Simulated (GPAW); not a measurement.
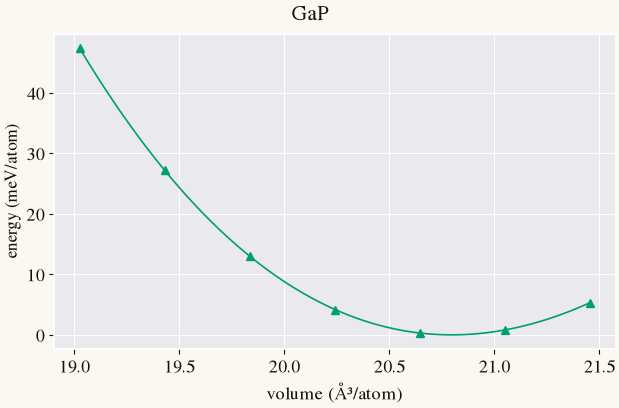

The figure shows the energy against volume for GaP, space group F-43m (No. 216).

Starting cell:
```
Ga P
1.0
     0.00000    2.72525    2.72525
     2.72525    0.00000    2.72525
     2.72525    2.72525    0.00000
Ga P
1 1
Direct
  0.00000 0.00000 0.00000
  0.75000 0.75000 0.75000
```

Computed with GPAW 26.7.0: PAW DFT in plane waves, on a grid or in atomic orbitals, no spin polarisation; energies at scaled volumes of the given cell, shape and fractions fixed, counted from the fit's minimum, third-order Birch-Murnaghan fit. Level: C09-vdW.

k mesh 8×8×8; occupations Fermi–Dirac; smearing width 0.05 eV; potentials GPAW PAW data sets (gpaw data 1.2.1); wave cutoff 600 eV; program settings basis pw.

This calculation gives: equilibrium volume 20.80 Å³/atom and bulk modulus 86.4 GPa.

Now P is replaced by As on all its sites, which gives GaAs in the same structure. Predict the effect.

The equilibrium volume rises from 20.80 to 23.23 Å³/atom (+12 %) and the bulk modulus falls from 86.4 to 68.5 GPa (−21 %).

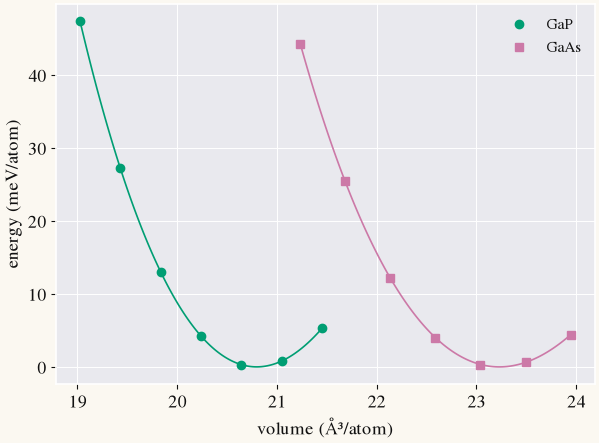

The two results together.

V0 and the bulk modulus come from third-order Birch–Murnaghan fits.

Timing: of two timed runs behind this (C09-vdW equation of state; inputs of 2 atoms), the shorter took 50 s of wall time and the longer 87 s, on one thread of AMD EPYC 7R13 (Zen 3) or Intel Xeon Platinum 8488C (Sapphire Rapids). The hosts were shared, so the times are rough.
